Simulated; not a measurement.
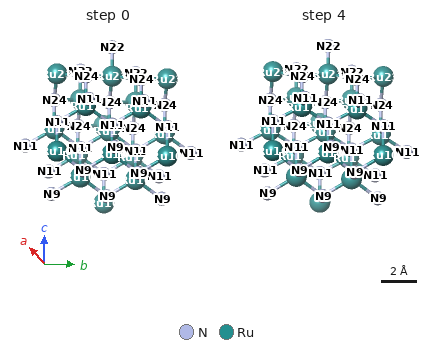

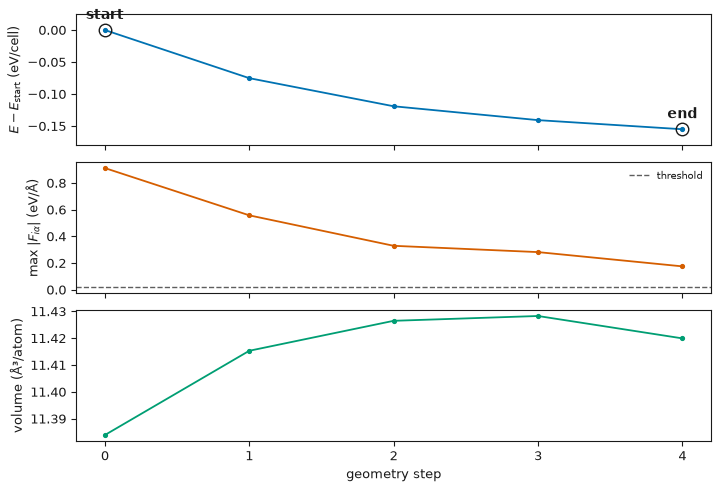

First and last geometry of a relaxation of an interface cell of composition RuN, with the history of the run. Style: ball-and-stick. Shown: the atoms within 5.0 Å of the atom that moves most (axes of the cell of the calculation), from a free direction.

Case: symmetric tilt boundary Sigma 3 (1 1 1), mirror between planes, shift [0, 0], species swapped.

Method: DFT PBEsol, scalar-relativistic, plane waves, PAW.

The input:
```yaml
crystal:
  lattice:
    - [3.1813578463, 0.0, 0.0]
    - [-1.5906789232, 2.7551367134, 0.0]
    - [0.0, 0.0, 31.1708136508]
  atoms:
    - { symbol: "N", position: [0.0, 0.0, 0.03125] }
    - { symbol: Ru, position: [0.3333333333, 0.6666666667, 0.0520833333] }
    - { symbol: "N", position: [0.3333333333, 0.6666666667, 0.1145833333] }
    - { symbol: Ru, position: [0.6666666667, 0.3333333333, 0.1354166667] }
    - { symbol: "N", position: [0.6666666667, 0.3333333333, 0.1979166667] }
    - { symbol: Ru, position: [1.0, 0.0, 0.21875] }
    - { symbol: "N", position: [1.0, 0.0, 0.28125] }
    - { symbol: Ru, position: [0.3333333333, 0.6666666667, 0.3020833333] }
    - { symbol: "N", position: [0.3333333333, 0.6666666667, 0.3645833333] }
    - { symbol: Ru, position: [0.6666666667, 0.3333333333, 0.3854166667] }
    - { symbol: "N", position: [0.6666666667, 0.3333333333, 0.4479166667] }
    - { symbol: Ru, position: [1.0, 0.0, 0.46875] }
    - { symbol: Ru, position: [0.0, 0.0, 0.96875] }
    - { symbol: "N", position: [0.3333333333, 0.6666666667, 0.9479166667] }
    - { symbol: Ru, position: [0.3333333333, 0.6666666667, 0.8854166667] }
    - { symbol: "N", position: [0.6666666667, 0.3333333333, 0.8645833333] }
    - { symbol: Ru, position: [0.6666666667, 0.3333333333, 0.8020833333] }
    - { symbol: "N", position: [1.0, 0.0, 0.78125] }
    - { symbol: Ru, position: [1.0, 0.0, 0.71875] }
    - { symbol: "N", position: [0.3333333333, 0.6666666667, 0.6979166667] }
    - { symbol: Ru, position: [0.3333333333, 0.6666666667, 0.6354166667] }
    - { symbol: "N", position: [0.6666666667, 0.3333333333, 0.6145833333] }
    - { symbol: Ru, position: [0.6666666667, 0.3333333333, 0.5520833333] }
    - { symbol: "N", position: [1.0, 0.0, 0.53125] }
basis:
  ecutwfc: 420
kpoints:
  mp_grid: { grid: [12, 12, 2] }
hamiltonian:
  xc: pbesol
scf:
  occupations: { method: gaussian, width: 0.1 }
output:
  forces: true
  stress: true
  eigenvalues: true
  populations: true
  write_density: true
  write_potential: true
  elf: true
  volumetric_format: npy
relax:
  adjacent_minimum: "off"
  f_tol: 0.02
  max_steps: 60
  cell: { fix: [a, b, alpha, beta, gamma], stress_tol: 0.1 }
```

Command:
```bash
dft run input.yaml --threads 2 --pin off --max-ram 5120MiB --backend cpu --events-out ev --progress --plain --runs-dir out
```

Did the run converge, and what did it change?

Answer. The run was cut off at its time limit before it had confirmed the relaxation, so the last structure need not be the relaxed one. The largest moves relative to the cell, 0.11 Å, are those of Ru12 and Ru13. Ru12 goes along −c. By element the largest moves are Ru 0.11 Å, N 0.05 Å. The drawn cell changes as follows: a = b unchanged at 3.181 Å, c 31.171 → 31.269 Å (+0.3 %); the volume changes by +0.3 %. Near-neighbour distances that change, for instance: Ru12–N24 1.948 → 2.021 Å, N22–Ru23 1.948 → 1.896 Å, Ru23–N24 1.948 → 2.000 Å, N11–Ru12 1.948 → 1.908 Å. Among the angles between lasting bonds that change: Ru23–N24–Ru23 109.5° → 105.4°, N24–Ru23–N24 109.5° → 105.4°, Ru10–N11–Ru12 109.5° → 105.7°. After 4 geometry steps the energy has fallen by 0.155 eV per cell of the calculation. The largest force component goes from 0.91 to 0.18 eV/Å. Pressure: 0.32 GPa at the start and −0.70 GPa at the end.

Time and hardware: the PBEsol cell relaxation behind this (24 atoms in its input) was stopped at its time limit after 14 min of wall time on 2 threads of Arm Neoverse V1, with a peak memory of 1.4 GiB. The host was shared, and the program was a development build.
